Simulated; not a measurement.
# A series of single points on Rb

System: Rb (1 atom in the cell).
Method: Kohn-Sham DFT of a periodic cell, PBE, all-electron LAPW, scalar-relativistic, no spin polarisation.

The 7 runs differ only in the geometry, by an even scaling of the cell at fixed fractional positions. The structure derives from a Materials Project entry.

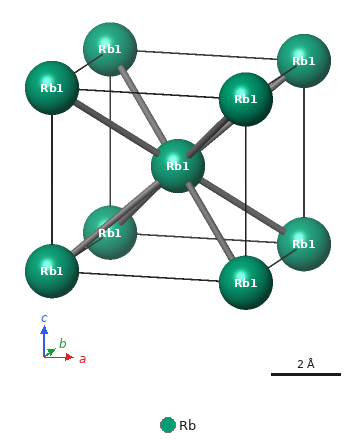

Figure 1. The structure of run 4 (ball-and-stick view of the cell 2 times as large as that of the calculation, set on its symmetry axes, seen slightly off an axis; atoms are numbered from 1 in the order of the input).

## Input of run 4
```yaml
crystal:
  lattice:
    - [-2.9545118615, 2.9545118615, 2.7308451955]
    - [2.9545118615, -2.9545118615, 2.7308451955]
    - [2.9545118615, 2.9545118615, -2.7308451955]
  atoms:
    - { symbol: Rb, position: [0.0, 0.0, 0.0] }
kpoints:
  mp_grid: { grid: [7, 7, 7] }
scf:
  occupations: { method: fermi_dirac, width: 0.05 }
hamiltonian:
  xc: pbe
  pseudopotentials: { kind: all_electron, lapw: { basis_error: 0.0005 } }
output:
  forces: true
  stress: true
  eigenvalues: true
```

Command:
```bash
dft run input.yaml --threads 1 --pin off --max-ram 2560MiB --backend cpu --events-out ev --progress --plain --runs-dir out
```

Lattice vectors (Å) and fractional positions of run 4:
```
  -2.954512    2.954512    2.730845
   2.954512   -2.954512    2.730845
   2.954512    2.954512   -2.730845
Rb  0.000000  0.000000  0.000000
```

Run 5 differs from it as follows:
```diff
-    - [-2.9545118615, 2.9545118615, 2.7308451955]
-    - [2.9545118615, -2.9545118615, 2.7308451955]
-    - [2.9545118615, 2.9545118615, -2.7308451955]
+    - [-2.9740787355, 2.9740787355, 2.7489307901]
+    - [2.9740787355, -2.9740787355, 2.7489307901]
+    - [2.9740787355, 2.9740787355, -2.7489307901]
```

## Results, with one run withheld

```csv
run,volume per atom (Å³),"free energy per atom, from the lowest run given (meV)",pressure (GPa)
1,89.631,0.12,0.04
2,91.538,0.00,−0.02
3,93.445,0.55,−0.07
4,95.352,1.72,−0.12
5,97.259,?,?
6,99.166,5.64,−0.20
7,101.073,8.30,−0.24
```

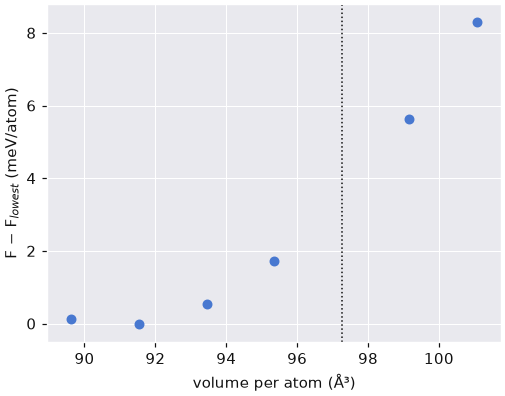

Figure 2. Free energy per atom of the runs given; the dotted line marks run 5.

Estimate the energy of run 5 from the others.

A cubic polynomial in V^(−2/3) (the Birch–Murnaghan form), fitted to the 6 runs given, misses them by under 0.01 meV per atom. With x = V^(−2/3) − 0.04807 Å⁻², it reads F = 1.3778 − 2036.3 x + 7.3216e+05 x² − 4.6191e+05 x³ (meV per atom). At run 5 it gives 3.43 meV per atom, and the run itself gives 3.43. The slope of the fit gives a pressure −dF/dV of −0.17 GPa there, and the run prints −0.16 GPa. The fit has its minimum at 90.905 Å³ per atom, where V d²F/dV² gives 2.8 GPa. Cell shape and fractional positions are held, so this is the stiffness under even scaling; the relaxed bulk modulus wasn't computed.

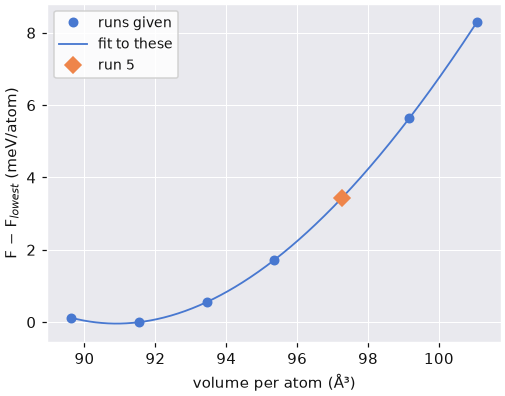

Figure 3. The fit and the withheld run.

## Output, shortened to warnings, some set-up lines, iterations and results (run 5)
```
Basis set: ecut = 51.79274233944375 eV, 79 PW (Γ), exchange–correlation at level 2
Symmetry: 16 space group operations
k-points: 40 of 343
Initial density: superposition of atomic densities (chi_scale 0.1, normalization cell)
[...]
SCF iter   1: F=—  HF=-81122.614346 eV  |F-HF|=—  |Δ(HF+E_count)|=         —  Δρ=1.06e-3  dr2=2.64e-3  ethr=2.94e-5  ⟨swp⟩=4.2  Hψ=2998  notcnv=0
SCF iter   2: F=—  HF=-81122.615047 eV  |F-HF|=—  |Δ(HF+E_count)|=   7.00e-4  Δρ=7.67e-4  dr2=1.55e-3  ethr=2.93e-5  ⟨swp⟩=2.0  Hψ=1231  notcnv=0
SCF iter   3: F=—  HF=-81122.616116 eV  |F-HF|=—  |Δ(HF+E_count)|=   1.07e-3  Δρ=3.79e-4  dr2=4.65e-4  ethr=1.72e-5  ⟨swp⟩=2.0  Hψ=1231  notcnv=0
SCF iter   4: F=—  HF=-81122.616312 eV  |F-HF|=—  |Δ(HF+E_count)|=   1.97e-4  Δρ=1.99e-4  dr2=1.41e-4  ethr=5.17e-6  ⟨swp⟩=2.0  Hψ=1231  notcnv=0
SCF iter   5: F=—  HF=-81122.616395 eV  |F-HF|=—  |Δ(HF+E_count)|=   8.30e-5  Δρ=5.85e-5  dr2=1.21e-5  ethr=1.35e-7  ⟨swp⟩=2.0  Hψ=1967  notcnv=0
SCF iter   6: F=—  HF=-81122.616394 eV  |F-HF|=—  |Δ(HF+E_count)|=   9.77e-7  Δρ=2.17e-5  dr2=8.59e-7  ethr=1.35e-7  ⟨swp⟩=2.8  Hψ=1261  notcnv=0
SCF iter   7: F=-81122.616395 eV  HF=-81122.616395 eV  |F-HF|=3.43e-8  |Δ(HF+E_count)|=   4.87e-7  Δρ=4.00e-6  dr2=4.06e-8  ethr=9.54e-9  ⟨swp⟩=2.8  Hψ=1262  notcnv=0
SCF 1 converged in 7 iterations: F = -81122.616395 eV  dr2 = 4.06e-8
SCF converged after 7 iterations
Free energy (F): -81122.616395 eV
Harris-Foulkes:  -81122.616395 eV  (|F-HF|=3.43e-8)
Internal energy: -81122.609306 eV  (E = F + TS)
E sigma→0 (E₀):  -81122.612851 eV
Entropy (-TS):   -0.007088 eV (-7.088 meV/atom)
Fermi energy:    2.230826 eV
--- Per-component energies (eV) ---
  E_band       = -116.605932
  E_kinetic    = 83403.129985
  E_xc         = -2743.420862
  E_electrostatic = -161782.318429  (all electrons and nuclei)
  E_smearing   = -0.007088  (= −TS)
  E_closure    = 0.000000  (closes the sum)
  E_atoms      = -81121.699768  (free atoms, spherical and without spin; not in F)
  Σ components = -81122.616395   (vs F -81122.616395, Δ=0.00e0)
  Basis errors (estimates in eV, not in F): energy 1.3e-4 per atom: plane waves 1.2e-4 (6.4e-5 summed), levels above the bands 6.1e-40, relativity 3.2e-8, radial functions 3.4e-6, core shells 2.8e-7; eigenvalues (radial functions only) 1.5e-6; not estimated: angular momenta, meshes, grids; target …
--- Forces (eV/Å), atoms counted from 1 ---
  atom   1  Rb    -0.00000000     0.00000000     0.00000000
  max |Σ_I F_I| component: 6.16e-33 eV/Å
--- Stress (GPa, compression-positive) ---
       -0.150665       0.000000       0.000000
        0.000000      -0.150665      -0.000000
        0.000000      -0.000000      -0.193610
  P = ⅓ Tr σ = -0.1650 GPa (-1.650 kbar)
```

Time and hardware: 7 timed runs behind this (PBE single point) needed 1.4 to 2 s of wall time each (median 1.5 s), on one thread of Arm Neoverse V2. The hosts were shared with other jobs. The program was a development build.
